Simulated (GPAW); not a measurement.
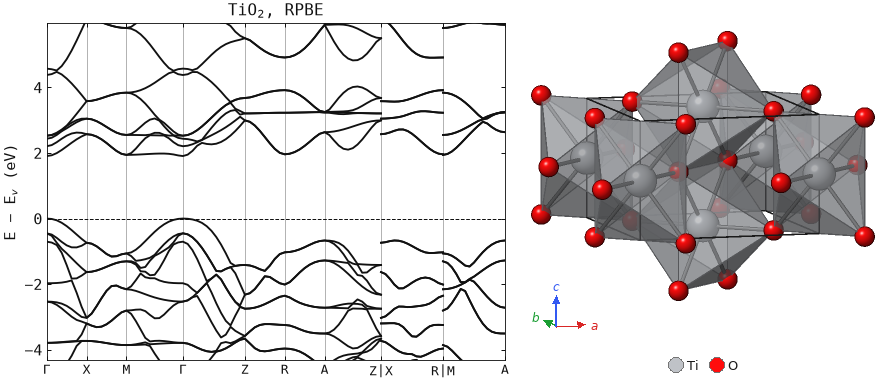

Band structure, beside the structure. Energies are counted from the top of the valence band.

System: rutile TiO₂, space group P4_2/mnm, 6 atoms in the cell.

Space group P4_2/mnm (No. 136). a = 4.600 Å, b = 4.600 Å, c = 2.959 Å, α = 90.00°, β = 90.00°, γ = 90.00°
```json
{"atom": "Ti", "site": "2b", "symmetry": "m.mm", "x": "0.0000", "y": "0.0000", "z": "0.5000"}
{"atom": "O", "site": "4g", "symmetry": "m.2m", "x": "0.3043", "y": "0.3043", "z": "0.5000"}
```

Method: RPBE, the program's PAW data sets (release 1.2.1) made for this functional, no spin polarisation, no spin-orbit coupling, 4×4×6 k mesh, 800 eV cutoff (GPAW 26.7.0).

**What does the band structure say about the gap?**

The material is gapped. The gap along this path is 1.91 eV and direct: both edges lie at Γ. At M the lowest conduction band lies only 0.04 eV higher.

**What are the direct gaps at Γ, A and M?**

The direct gaps are 1.91 eV at Γ, 3.30 eV at A and 3.00 eV at M.

**How many bands meet at the valence-band top?**

The top valence level at Γ is a single band, not degenerate (spin aside).

**How much do the top valence band and the lowest conduction band disperse along the path?**

The top valence band spans 1.6 eV and the lowest conduction band 1.1 eV.

The k mesh is coarse. LDA, GGA and most meta-GGA functionals understate gaps. The cell is at 11 GPa in this functional. The cell is a database's computed one.

Cost: the RPBE band structure behind this (6 atoms in its input) took 2.3 min on one thread of Intel Xeon Platinum 8488C (Sapphire Rapids). The host was shared with other jobs.
